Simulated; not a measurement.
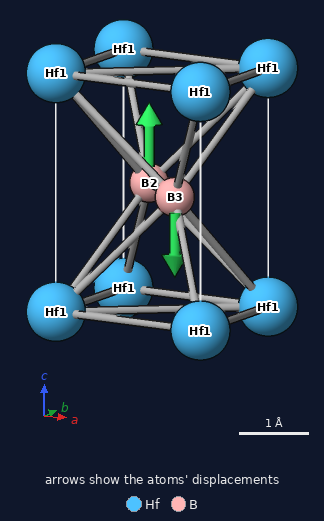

One vibrational mode of solid HfB2 at the zone centre. The green arrows give the relative displacements of the atoms. The picture is a ball-and-stick view of the cell of the calculation, seen slightly off an axis.

Method: DFT PBE, scalar-relativistic, plane waves, PAW. Set-up: plane-wave cutoff 420 eV; k-point mesh 18 × 18 × 14; occupations fermi dirac; smearing width 0.15 eV; no spin polarisation.

The frequencies depend somewhat on the k-mesh and the smearing.

Give the symmetry, activity and frequency of this mode.

This is the B₁g mode at 534 cm⁻¹, optical level 3 of 4, counted from below, silent by symmetry (neither infrared- nor Raman-active). The Hf atoms stay at rest; all motion is along c; atoms of one kind move against one another, with no net shift of their sublattice.

Run time: the PBE phonon run behind this needed 5.3 min on one thread of Arm Neoverse N1, with a peak memory of 1.6 GiB. The host was shared, and the program was a development build.
